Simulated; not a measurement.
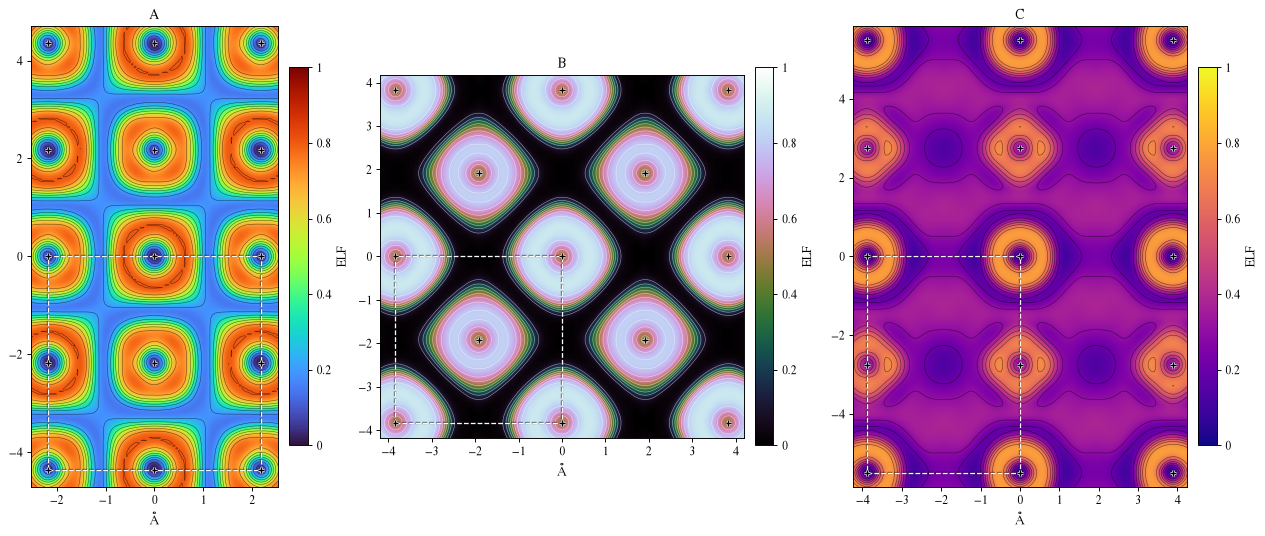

The ELF of 3 systems, each on a plane through atoms (crosses mark nuclei in the plane).

These are results of DFT, PBE, PAW with the program's default frozen-core files, scalar-relativistic, not measurements.

System 1: KF, the (001) plane of the conventional cell. Space group I4mm; changed on purpose from its base cell (atom 1 (K) moved by [0.0, 0.0, 0.12] Å, PAW files).

```
K F
1.0
     2.70989    2.70989    0.00000
     2.70989   -2.70989    0.00000
     0.00000    0.00000   -5.41978
K F
2 2
Direct
  0.00000 0.00000 0.97786
  0.50000 0.50000 0.47786
  0.00000 0.00000 0.50000
  0.50000 0.50000 0.00000
```

System 2: NbN, the (001) plane of the conventional cell. Space group Fm-3m; computed pressure about 14 GPa in this cell.

```
Nb N
1.0
     4.35954    0.00000    0.00000
     0.00000    4.35954    0.00000
     0.00000    0.00000    4.35954
Nb N
4 4
Direct
  0.50000 0.00000 0.00000
  0.00000 0.50000 0.00000
  0.00000 0.00000 0.50000
  0.50000 0.50000 0.50000
  0.00000 0.00000 0.00000
  0.50000 0.50000 0.00000
  0.50000 0.00000 0.50000
  0.00000 0.50000 0.50000
```

System 3: NbIr$_{3}$, the (101) plane of the conventional cell. Space group Pm-3m; computed pressure about 8 GPa in this cell; computed without spin polarisation.

```
Nb Ir
1.0
     3.89000    0.00000    0.00000
     0.00000    3.89000    0.00000
     0.00000    0.00000    3.89000
Nb Ir
1 3
Cartesian
  0.0000 0.0000 0.0000
  0.0000 1.9450 1.9450
  1.9450 0.0000 1.9450
  1.9450 1.9450 0.0000
```

Which map belongs to which system?

Answer. Panel A is system 2, NbN: the plane holds Nb and N. Nb–N (2.18 Å): the ELF peaks at about 0.80 in the valence shell of N, 0.6 Å from its nucleus, and drops to about 0.15 between the two atoms; no shared electron pair shows on this line. Panel B is system 1, KF: the plane holds K and F. K–F (2.71 Å): the ELF is about 0.05 at the midpoint: a largely ionic contact. Panel C is system 3, NbIr$_{3}$: the plane holds Nb and Ir. Nb–Ir (2.75 Å): the ELF is about 0.30 at the midpoint.

Cost: 3 timed runs behind this (inputs of 2 to 4 atoms) needed 4.3 to 33 s of wall time each, on one thread of Arm Neoverse V1. Launch command of the longest: `dft run input.yaml --threads 1 --pin off --max-ram 3072MiB --backend cpu --events-out ev --progress --plain --runs-dir out`. The hosts were shared with other jobs. The program was a development build.
